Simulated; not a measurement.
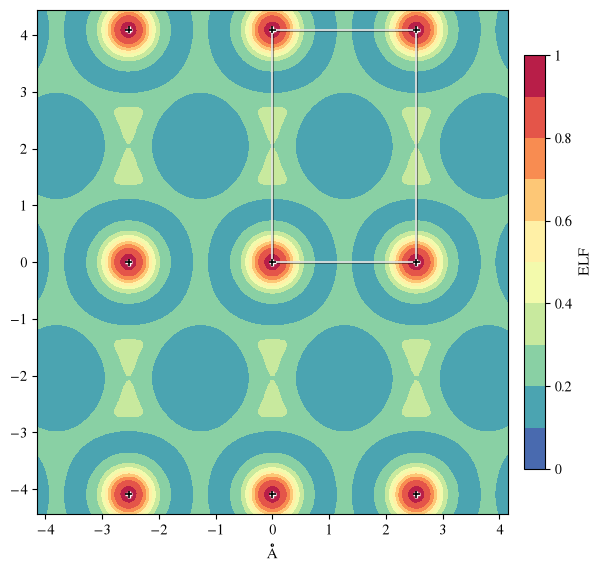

The electron localisation function on a plane through atoms (crosses mark nuclei in the plane).

Method: DFT r2SCAN, scalar-relativistic, plane waves, PAW.

Candidates:
A. BaTiO3, a = 5.54 Å, b = 5.76 Å, c = 3.99 Å, α = 90.00°, β = 90.00°, γ = 90.00°. Space group Cmmm; changed on purpose from its base cell (strain -0.0400 x Voigt [0, 0, 0, 1, 0, 0], atoms carried along); computed without spin polarisation.
B. Cu, a = 2.53 Å, b = 2.53 Å, c = 4.09 Å, α = 90.00°, β = 90.00°, γ = 120.00°. Space group P6₃/mmc; a structure from a database of computed crystals, not necessarily the ambient phase; changed on purpose from its base cell (strain -0.0050 x Voigt [0, 0, 1, 0, 0, 0], atoms carried along); computed without spin polarisation.

Which candidate gave the map?

Answer. Candidate B: Cu on the (100) plane of the conventional cell, which holds Cu. Cu–Cu (2.53 Å): the ELF is about 0.20 at the midpoint; no shared electron pair shows on this line.

Of two timed runs behind this (r2SCAN single point; inputs of 2 to 5 atoms), the shorter took 34 s of wall time and the longer 66 s, on one thread of AMD EPYC (Zen 3) or Intel Xeon at 2.5 GHz (Skylake/Cascade Lake). The hosts were shared with other jobs. The program was a development build.
